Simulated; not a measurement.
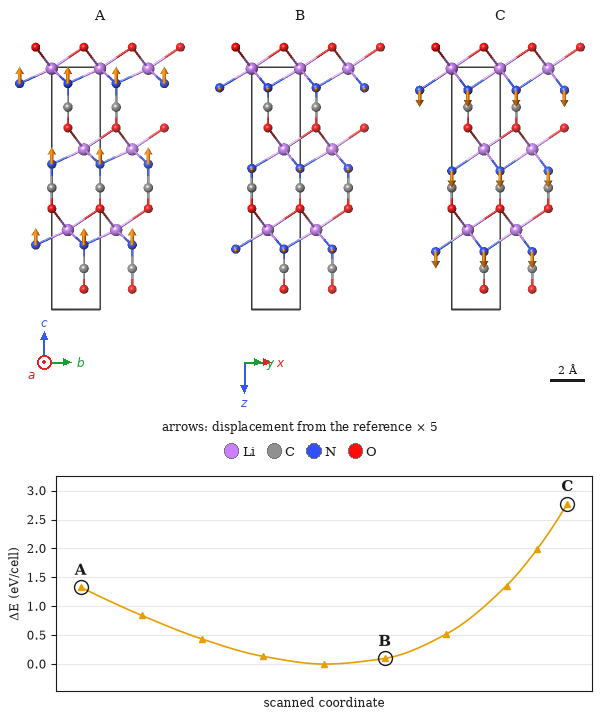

A scan of crystalline LiCNO (R3m) along one coordinate. Style: ball-and-stick. Shown: the conventional cell (3 times the calculation's cell), repeated 2 × 2 × 1 with one cell outlined, along the a axis. Orange arrows: displacements from the reference. Lengths and directions refer to the drawn axes.

Theory: DFT LDA, scalar-relativistic, plane waves, PAW. Set-up: plane-wave cutoff 420 eV; k-point mesh 9 × 9 × 9; occupations gaussian; smearing width 0.05 eV; no spin polarisation. Energies (free energies at the smearing named) are counted from the cell as listed in its source, which wasn't relaxed.

What is being scanned?

The whole N sublattice is shifted rigidly, along Cartesian [0 0 1], all else fixed. In the frames the displacement is −0.20 Å (A), 0.05 Å (B), 0.20 Å (C). The lowest computed point lies at the displacement 0.00 Å (0.00 eV/cell). At the ends of the scan the energy is 1.33 eV/cell (−0.20 Å) and 2.78 eV/cell (0.20 Å). A fit over the points gives a curvature at zero of about 95 eV/Å² per cell. The well is lopsided: at ±0.200 Å the energy is 2.1 times higher on the positive side. At the highest point the shortest interatomic distance is 0.99 Å, against 1.19 Å in the reference. The distortion keeps the space group R3m.

Timing: 10 of the runs behind this (LDA single point; inputs of 4 atoms) took 5.1 to 5.6 s of wall time each (median 5.3 s), on one thread (processor not recorded). The program was a development build.
